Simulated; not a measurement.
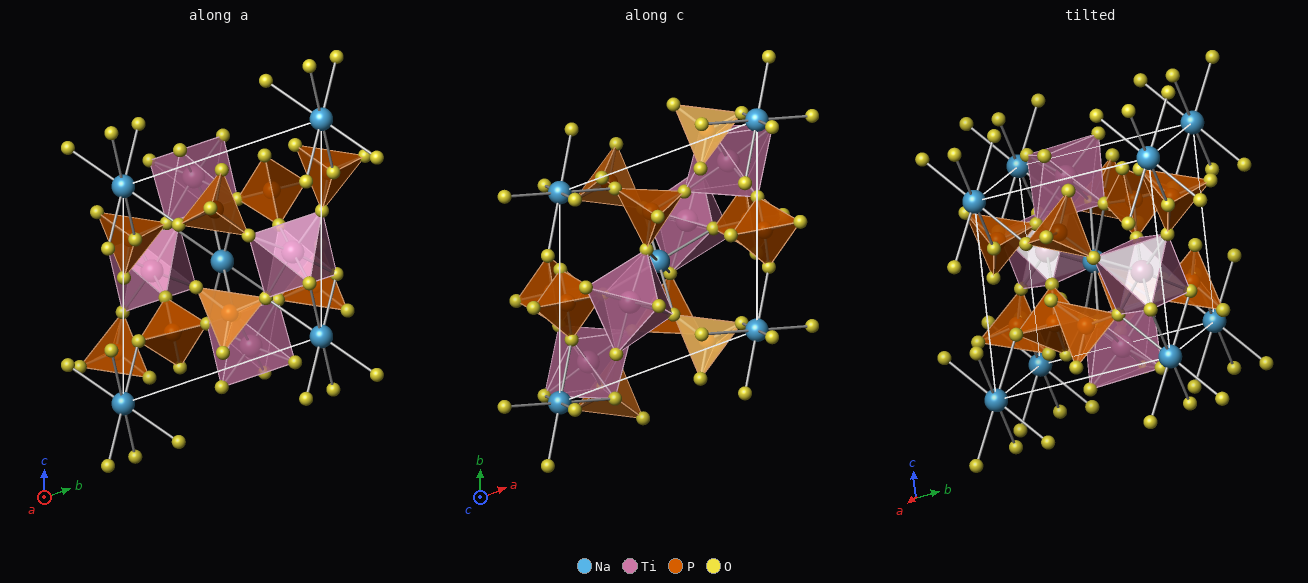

View along the a axis, along the c axis and slightly off an axis, drawn as a polyhedral model. One unit cell is framed, with atoms on its boundary repeated. Some neighbours outside the box are added.

The box has a = 8.617 Å, b = 8.617 Å, c = 8.868 Å, α = 60.93°, β = 60.93°, γ = 60.00°.

Treated as bonds: Na–O up to 3.02 Å, O–P up to 2.01 Å, O–Ti up to 2.47 Å (cut-off distances).

The composition is NaTi2P3O12.

Q: Which Bravais lattice does it have?

A: Rhombohedral (trigonal R) lattice; the crystal system is trigonal.

Q: What is Ti bonded to?

A: Six O in an octahedral arrangement at about 1.9 to 2.0 Å.

Q: To which atoms is each Na bonded?

A: Each Na has six O at about 2.5 Å.

Q: What extended units do the bonds make?

A: The bonds build a three-dimensional framework.

Q: How do the coordination polyhedra connect to each other, and what are they?

A: The polyhedra are PO4 tetrahedra and TiO6 octahedra; they share corners.

The model was built from a structure listed in the Materials Project. Earlier steps of the study may have refined or changed the cell and positions. It went into a calculation with the program.

Timing: the run behind this (36 atoms in its input) took 53 s of wall time on one thread of Arm Neoverse V2. Launch command: `dft run input.yaml --threads 1 --pin off --max-ram 2560MiB --backend cpu --events-out ev --progress --plain --runs-dir out`. The host was shared with other jobs. The program was a development build.
